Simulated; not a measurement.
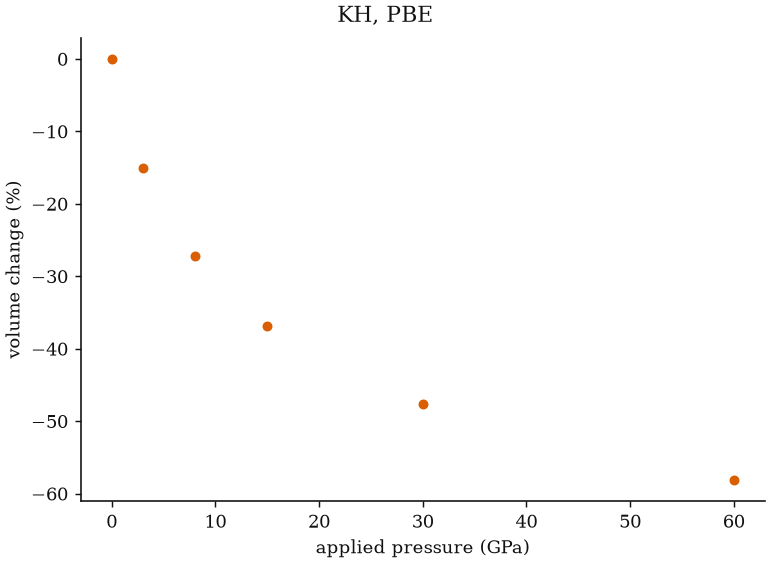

The picture above shows the volume change against applied pressure for KH, space group Fm-3m (No. 225).

Cell as given: a = 4.028 Å, b = 4.028 Å, c = 4.028 Å, α = 60.00°, β = 60.00°, γ = 60.00°; 2 atoms.

How it was computed, with an electronic-structure code: volume, enthalpy and cell of a crystal along a series of hydrostatic pressures at zero temperature, keeping its symmetry; changes are against the given cell; the k mesh follows the cell and the gap; plane waves with PAW datasets, Γ-centred k mesh. Level: PBE, no spin polarisation.

| setting | value |
| --- | --- |
| wave cutoff | 420 eV |
| occupations | Gaussian |
| k mesh at zero pressure | 8×8×8 |
| smearing width at zero pressure | 0.02 eV |

Read off the course of the volume change.

Answer. It falls from 0.00 % at applied pressure 0 GPa to −58.16 % at 60 GPa.

The computed values:

| applied pressure (GPa) | volume change (%) |
| --- | --- |
| 0 | 0.00 |
| 3 | −14.99 |
| 8 | −27.24 |
| 15 | −36.82 |
| 30 | −47.70 |
| 60 | −58.16 |

Cost: 6 timed runs behind this (inputs of 2 atoms) took 2.3 to 4 s of wall time each (median 2.9 s), on one thread (processor not recorded). Of these: PBE cell relaxation, 4 s. The program was a development build.
